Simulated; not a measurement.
**TiSi: density, localisation and related maps**

```
CELL_PARAMETERS angstrom
6.11455 0.00000 0.00000
0.00000 6.11455 0.00000
0.00000 0.00000 6.11455
ATOMIC_POSITIONS crystal
Ti 0.50000 0.50000 0.00000
Ti 0.00000 0.50000 0.50000
Ti 0.00000 0.00000 0.00000
Ti 0.50000 0.00000 0.50000
Si 0.25000 0.75000 0.25000
Si 0.75000 0.75000 0.75000
Si 0.75000 0.25000 0.25000
Si 0.25000 0.25000 0.75000
Si 0.00000 0.50000 0.00000
Si 0.50000 0.50000 0.50000
Si 0.50000 0.00000 0.00000
Si 0.00000 0.00000 0.50000
Ti 0.75000 0.75000 0.25000
Ti 0.25000 0.75000 0.75000
Ti 0.25000 0.25000 0.25000
Ti 0.75000 0.25000 0.75000
```

Space group Fd-3m; computed without spin polarisation.

Computed with an electronic-structure code, DFT r2SCAN, scalar-relativistic, plane waves, PAW.

The density is the valence pseudo-density of a PAW calculation; it isn't the true density close to the nuclei.

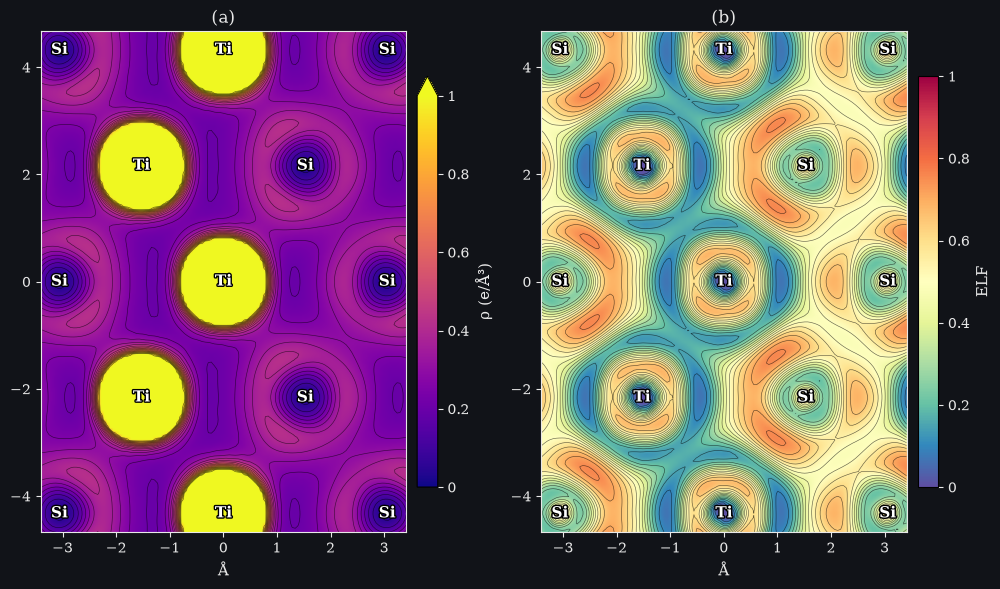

Figure 1. (a) valence pseudo-density; (b) electron localisation function on the (110) plane of the conventional cell.

What does the map show?

Answer.
- The section cuts through Ti and Si sites.
- Ti–Si (2.65 Å): the density is about 0.31 e/Å³ at the midpoint; the ELF peaks at about 0.75 in the valence shell of Si, 1.0 Å from its nucleus, and is about 0.50 at the midpoint.
- Ti–Ti (2.65 Å): ρ is about 0.23 e/Å³ halfway; the ELF is about 0.15 at the midpoint; no shared electron pair shows on this line.
- Ti–Si (3.06 Å): the density is about 0.21 e/Å³ at the midpoint; the ELF peaks at about 0.70 in the valence shell of Si, 1.0 Å from its nucleus, and is about 0.40 at the midpoint.
- Between the atoms the lowest density in this plane is 0.19 e/Å³.
- The features right at Ti lie inside the PAW spheres, where the map follows smoothed inner orbitals and isn't to be read closely.

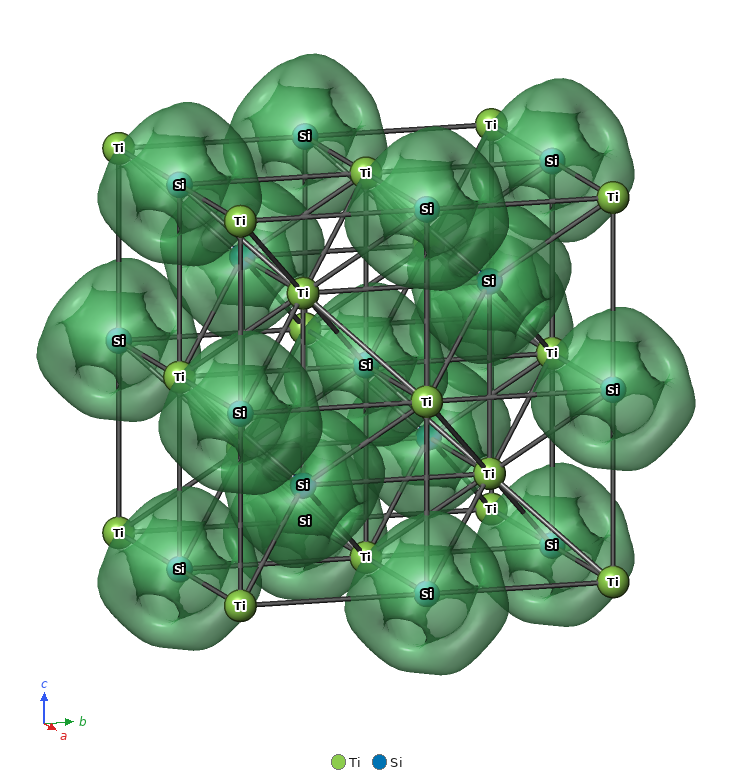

Figure 2. Isosurface of the electron localisation function at 0.6 (green), seen slightly off an axis. Core shells and regions of very low density are left out. Sticks mark near contacts.

Describe the localisation domains.

Answer. The surface consists of eight regions wrapped around Si (the valence shell of each), counted in one cell of 16 atoms. Regions shared between cells count once.

Does the calculation make it a metal, or give it a gap?

Answer. It has no gap at the Fermi level in this calculation.

Run time: the r2SCAN cell relaxation behind this (4 atoms in its input) took 2 min on one thread of Intel Xeon at 2.5 GHz (Skylake/Cascade Lake), with a peak memory of 0.65 GiB. The command was `dft run input.yaml --threads 1 --pin off --max-ram 2560MiB --backend cpu --events-out ev --progress --plain --runs-dir out`. The host was shared, and the program was a development build.
